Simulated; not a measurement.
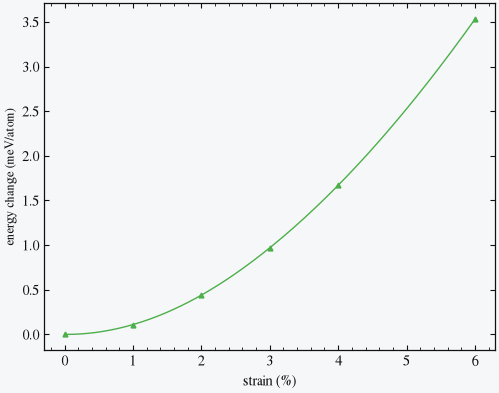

The picture above shows the energy change against strain.

Method: energy, stress and cell of a relaxed crystal along a series of strains, atoms and what the cell freedom names relaxed within the symmetry; stress is positive in compression; plane waves with PAW datasets, Γ-centred k mesh; energies extrapolated to zero smearing. Level: PBEsol, no spin polarisation.

For which of these solids was it computed?
A. Li₃Pb, Fm-3m (No. 225), 18.1 Å³/atom, strain kind isotropic
B. TiRh, P4/mmm (No. 123), 14.4 Å³/atom, strain kind uniaxial a
C. TePt, P6_3/mmc (No. 194), 21.4 Å³/atom, strain kind shear ca

Answer. C, TePt: energy change from 0.00 meV/atom to 3.53 meV/atom. The others give: TiRh, energy change from 0.00 meV/atom to 7.22 meV/atom; Li₃Pb, energy change from 0.00 meV/atom to 31.90 meV/atom.

For TiRh, limits of the calculation: given cell holds a small stress on this mesh.

Run times: 20 timed runs behind this (inputs of 2 to 4 atoms) took 5.6 s to 2.7 min of wall time each (median 96 s), on one thread of various Arm Neoverse and Intel Xeon processors. The hosts were shared, so the times are rough. The program was a development build.
